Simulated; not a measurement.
System: Pt.

Computed with an electronic-structure code: structures of one element relaxed from several starts, energies per atom over the lowest found; plane waves with PAW datasets, scalar-relativistic, 0 K, zero pressure, differences under 4 meV/atom not resolved, mostly without spin and no moment found where it was tried; k meshes differ from cell to cell, which blurs steps of a few meV. Level: PBEsol.

wave cutoff 420 eV.

The lowest cell of each common structure type is shown, the nine lowest types at most, among those that were run; symmetric cells are held by their symmetry and may be saddle points.

Predict the energies of relaxed structures above the lowest found. The cases: fcc; hcp; A15; bcc; omega; beta-tin; simple hexagonal; 9R (Sm type); dhcp.

The lowest is fcc; among the types shown, next comes dhcp, from 32.6 meV/atom up. In rising order: fcc (0.0); dhcp (32.6); 9R (Sm type) (43.3); hcp (62.5); bcc (113.7); omega (166.6) and simple hexagonal (167.1), within 4 of each other; A15 (288.5); beta-tin (352.1), in meV/atom.

```
       structure  energy above the lowest (meV/atom)  volume per atom (Å³)
             fcc                                 0.0                 15.04
             hcp                                62.5                 15.14
             A15                               288.5                 15.58
             bcc                               113.7                 15.21
           omega                               166.6                 15.39
        beta-tin                               352.1                 16.46
simple hexagonal                               167.1                 16.17
    9R (Sm type)                                43.3                 15.09
            dhcp                                32.6                 15.08
```

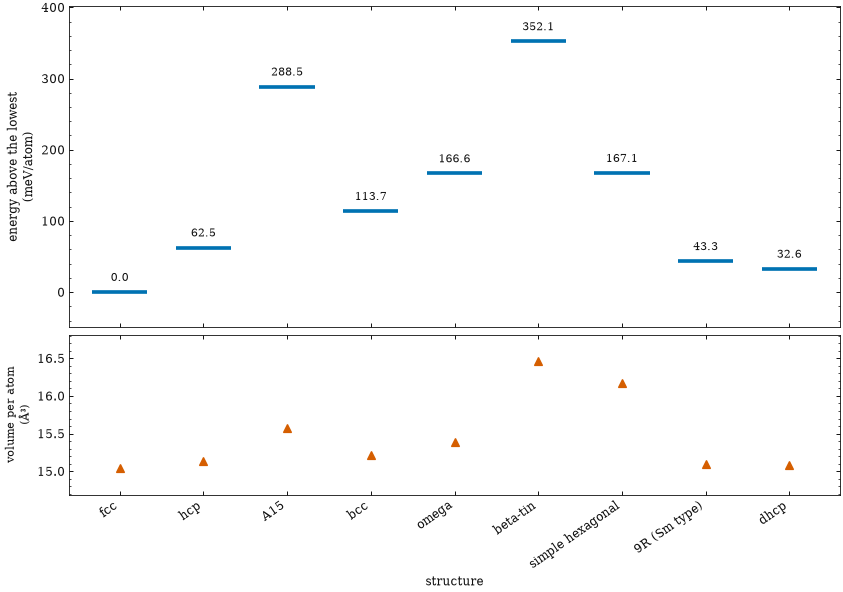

Limits of the calculation: the lowest cell of this level need not be the phase observed; 3 cells of other types, from 10 meV/atom up, lie in this range and aren't shown; no spin-orbit coupling, which matters for this element.

Timing: 16 timed runs behind this (PBEsol cell relaxation) took 9.4 s to 4.9 min of wall time each (median 56 s), on 1 to 4 threads of Intel Xeon Platinum 8488C (Sapphire Rapids), where recorded. Some hosts were shared, so the times are rough. The program was a development build.
